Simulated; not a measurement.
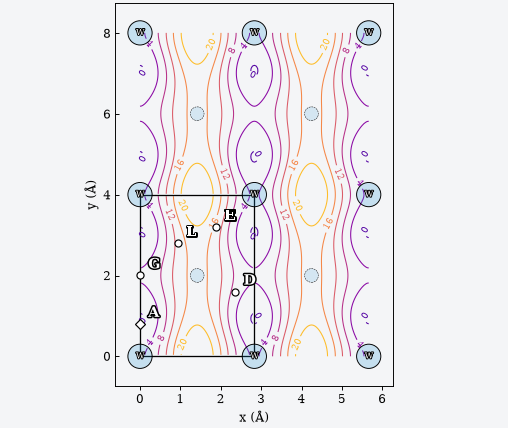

CO on a W(110) slab cut from the Fm-3m phase, its upper half relaxed before the scan (16 atoms of substrate and one adsorbate in a 2 × 2 cell). CO (O end down) is moved over the surface cell at a fixed height above a rigid substrate; the origin of the map has the adsorbate above W13; the height is held at 3.10 Å. Places are given modulo a cell vector. The map is drawn in real space over the plane of the surface. Grid: 6 × 10 points; 24 points were computed and 36 follow by symmetry. Places are given in fractions of the 1 × 1 surface cell. Energies: meV, counted from the lowest grid point. At a fixed height the lowest place need not be the adsorption site. The runs have no spin polarisation; a magnetic state may lie lower. These are results of DFT PBE+D3(BJ), scalar-relativistic, plane waves, PAW, not measurements. Settings: cutoff 420 eV, k-mesh 5×4×1, gaussian smearing 0.1 eV, no spin polarisation.

In the figure: contour lines labelled in meV, labelled circles for the atoms of the top layer and small ones for the second layer, the outline of one cell of the 2 × 2 shown, lettered points. Between grid points the surface is interpolated.

Q: Is A the lowest point of the computed grid?

A: Yes. A, at (0/6, 2/10) of the cell vectors, has the lowest energy of the grid.

Q: What kind of point is each of A, D, E, G, L: minimum, saddle, maximum or slope?

A: A: minimum; D: on a slope; E: on a slope; G: saddle point; L: on a slope. (In these two coordinates alone; a stationary point may lie a little off the grid point.)

Q: Rank the lettered points by energy, lowest first.

A: A (0.0 meV), G (4.3 meV), D (6.5 meV), L (13.4 meV), E (14.7 meV).

PAW datasets: the set soft_1.

Cost: the run behind this (18 atoms in its input) took 13 min on 4 threads of Intel Xeon 6975P-C (Granite Rapids). Launch command: `dft run input.yaml --threads 4 --pin off --max-ram 12288MiB --backend cpu --events-out ev --progress --plain --runs-dir out`. The host was shared, and the program was a development build.
